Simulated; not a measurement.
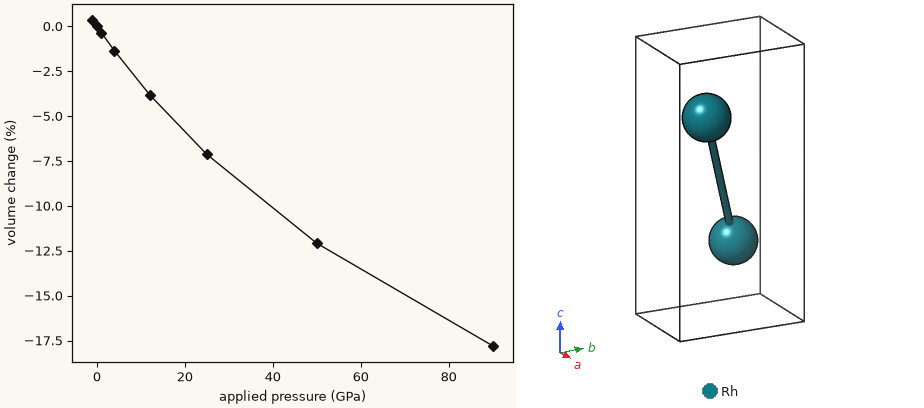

Caption: Volume change against applied pressure for Rh, space group P6_3/mmc (No. 194). The conventional cell is drawn beside the plot.

The volume change falls from 0.36 % at applied pressure −1 GPa to −17.79 % at 90 GPa. The solid is metallic at every point.

Method: volume, enthalpy and cell of a crystal along a series of hydrostatic pressures at zero temperature, keeping its symmetry; changes are against the given cell; the k mesh follows the cell and the gap; plane waves with PAW datasets, Γ-centred k mesh. Level: r2SCAN, no spin polarisation.

| setting | value |
| --- | --- |
| wave cutoff | 500 eV |
| occupations | Gaussian |
| k mesh at zero pressure | 18×18×10 |
| smearing width at zero pressure | 0.1 eV |

Cell as given: a = 2.704 Å, b = 2.704 Å, c = 4.349 Å, α = 90.00°, β = 90.00°, γ = 120.00°; 2 atoms.

Limits of the calculation: far from the equilibrium volume.

Timing: 8 timed runs behind this (inputs of 2 atoms) took 46 to 72 s of wall time each (median 59 s), on one thread of Arm Neoverse V1 or Intel Xeon Platinum 8375C (Ice Lake). Among them: r2SCAN cell relaxation, 59 s. The hosts were shared, so the times are rough. The program was a development build.
